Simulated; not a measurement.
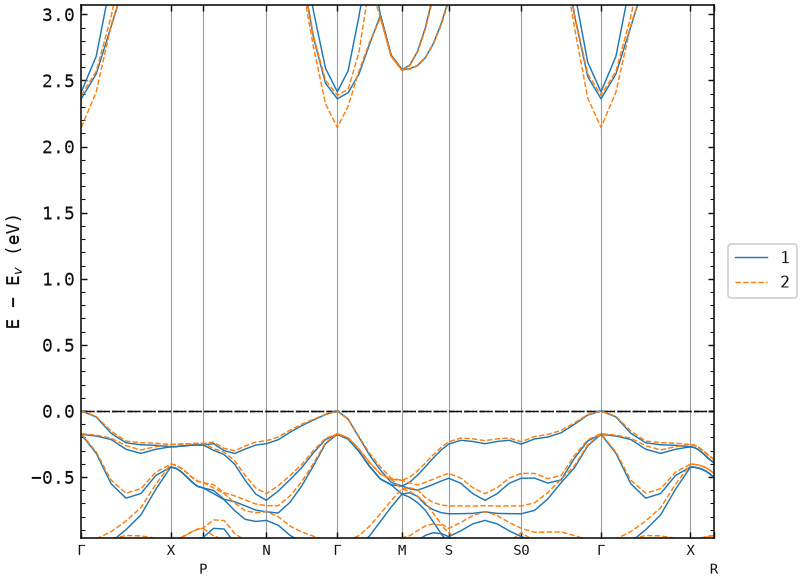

Band structures of AlCuS$_{2}$, space group I-42d, 8 atoms in the cell, in two conditions, on a common k axis. Each is counted from its own valence-band top. Level of theory: DFT with r2SCAN, PAW plane waves, spin-polarised.

### Which set of bands belongs to which condition: 18.50 Å³ per atom or 19.24 Å³ per atom?

1: 18.50 Å³ per atom; 2: 19.24 Å³ per atom. At 18.50 Å³ per atom the gap along the path is 2.36 eV, direct; at 19.24 Å³ per atom the gap along the path is 2.14 eV, direct.

The atoms aren't at rest in this cell (largest force 0.7 eV/Å), so the relaxed material can differ. The run started without moments.

Time and hardware: of two timed runs behind this (inputs of 8 atoms), the shorter took 2.1 min of wall time and the longer 2.5 min, on one thread (processor not recorded). The program was a development build.
